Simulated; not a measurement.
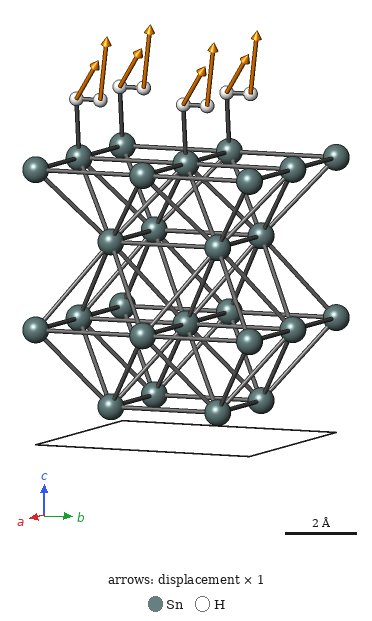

This is a constrained relaxation of a slab of composition Sn2H (cut from the I4/mmm phase). The starting structure is drawn; orange arrows show the displacements, at their true length.

Style: ball-and-stick. Shown: the 2 × 2 repeat of the cell, outlined in the plane, without the vacuum, slightly off an axis.

Case: H2 put at a hollow Sn-Sn-Sn site. The slab is the (1 1 0) face of Sn with H2 on it. 2 atoms are held fixed.

Method: DFT PBEsol, scalar-relativistic, plane waves, PAW. Settings: plane-wave cutoff 420 eV; k-point mesh 9 × 9 × 1; occupations gaussian; smearing width 0.1 eV; no spin polarisation; dipole correction; atoms relaxed in a fixed cell; force threshold 0.03 eV/Å; at most 70 steps.

### Describe the change and its energy.

The largest move is that of an H atom, 1.96 Å at 16° to the normal (+c side). Largest moves by element: H 1.96 Å, Sn 0.07 Å. The lattice vectors keep their values. Among the contacts that change: H–Sn 2.214 → 3.628 Å, Sn–Sn 3.325 → 3.411 Å, Sn–Sn 3.325 → 3.249 Å, Sn–Sn 3.512 → 3.565 Å. Over 16 accepted moves (19 points after the start) the energy falls by 0.604 eV per cell of the calculation. The largest force component left free by the constraints goes from 1 to 0.018 eV/Å. The line search rejected the trial step at point 13 of the run, counted from 0. 2 steps only repeated the SCF at the same geometry. The forces were under the threshold at step 11 (counted from 0), but the run went on from there. Cost: 7.6 min on 2 threads of Intel(R) Xeon(R) Platinum 8488C (Sapphire Rapids), on a shared host, peak memory 0.75 GiB.

Limits of the set-up: the periodic images lie only 3.4 Å apart, so the values are limited by the cell's size.
